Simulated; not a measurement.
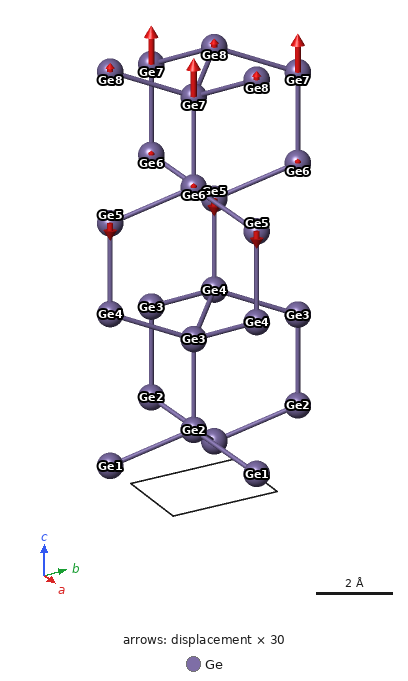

A constrained relaxation of a slab of composition Ge (cut from the P6_3/mmc phase). The starting structure is drawn; red arrows show the displacements, 30 times their true length.

Style: ball-and-stick. Shown: the cell of the calculation, outlined in the plane, without the vacuum, slightly off an axis.

Case: clean slab, lower half held. The slab is the (0 0 1) face of Ge. 4 atoms are held fixed.

Computed with an electronic-structure code, DFT PBEsol, scalar-relativistic, plane waves, PAW.

Input
```yaml
crystal:
  lattice:
    - [3.9969678639, 0.0, 0.0]
    - [-1.9984839319, 3.4614757082, 0.0]
    - [0.0, 0.0, 27.7245268541]
  atoms:
    - { symbol: Ge, position: [0.3333333333, 0.6666666667, 0.3065877389] }
    - { symbol: Ge, position: [0.6666666667, 0.3333333333, 0.3365243779] }
    - { symbol: Ge, position: [0.6666666667, 0.3333333333, 0.4255503666] }
    - { symbol: Ge, position: [0.3333333333, 0.6666666667, 0.4554870057] }
    - { symbol: Ge, position: [0.3333333333, 0.6666666667, 0.5445129943] }
    - { symbol: Ge, position: [0.6666666667, 0.3333333333, 0.5744496334] }
    - { symbol: Ge, position: [0.6666666667, 0.3333333333, 0.6634756221] }
    - { symbol: Ge, position: [0.3333333333, 0.6666666667, 0.6934122611] }
basis:
  ecutwfc: 420
kpoints:
  mp_grid: { grid: [9, 9, 1] }
hamiltonian:
  xc: pbesol
scf:
  occupations: { method: gaussian, width: 0.1 }
output:
  forces: true
  eigenvalues: true
  write_density: true
  write_potential: true
  elf: true
  volumetric_format: npy
relax:
  adjacent_minimum: "off"
  f_tol: 0.03
  max_steps: 70
  constraints: [{ sites: [0, 1, 2, 3] }]
efield:
  axis: 3
  dipole_correction: true
  ramp_width: 0.04
```

Launched with:
```bash
dft run input.yaml --threads 2 --pin off --max-ram 5120MiB --backend cpu --events-out ev --progress --plain --runs-dir out
```

**Describe the change and its energy.**

Ge7 moves most: 0.035 Å along the normal (+c). The cell doesn't change. Near-neighbour distances that change, for instance: Ge6–Ge7 2.468 → 2.500 Å, Ge4–Ge5 2.468 → 2.452 Å, Ge7–Ge8 2.452 → 2.443 Å, Ge5–Ge6 2.452 → 2.459 Å. After 2 geometry steps the energy has fallen by 5.5 meV per cell of the calculation. The largest force component left free by the constraints goes from 0.24 to 0.02 eV/Å.

Cost: a run of the PBEsol relaxation behind this (8 atoms in its input) took 54 s (wall time) on 2 threads of Intel Xeon Platinum 8259CL (Skylake/Cascade Lake), with a peak memory of 0.82 GiB. The host was shared, so the time is rough. The program was a development build.
